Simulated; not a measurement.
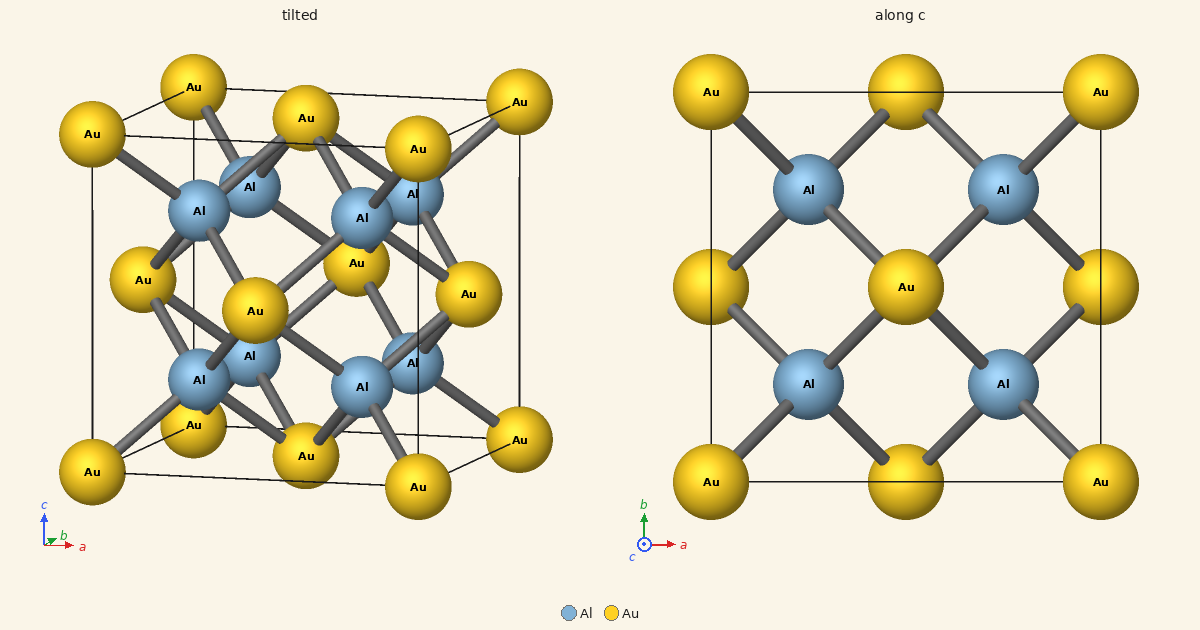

A ball-and-stick rendering, viewed slightly off an axis and along the c axis. One conventional unit cell is framed, with atoms on its boundary repeated.

Contacts drawn as bonds: Al–Au up to 2.85 Å (cut-off distances).

What ratio of elements does the structure have?

Al2Au. The cell holds 8 Al, 4 Au, counting shared atoms by their share.

Which Bravais lattice does it have?

Face-centred cubic.

Which of the 230 space groups is it?

Fm-3m (No. 225), with Al on 8c and Au on 4a.

Identify the structure type.

Fluorite (CaF₂ type).

Which atoms are bonded to Al?

Each Al has four Au in a tetrahedral arrangement.

Describe the bonded network.

The bonds build a three-dimensional framework.

It derives from a structure as deposited in the Crystallography Open Database. The cell was then strained or its atoms displaced on purpose. A calculation with the program used it as input.

At this level of theory the run's own cell isn't at rest (compressed, at 12 GPa), so its distances can differ from those at equilibrium, the more so the softer the solid.

Run time: the PBE single point behind this (3 atoms in its input) needed 3.8 s on one thread of Intel Xeon Platinum 8375C (Ice Lake). The command was `dft run input.yaml --threads 1 --pin off --max-ram 2560MiB --backend cpu --events-out ev --progress --plain --runs-dir out`. The host was shared with other jobs. The program was a development build.
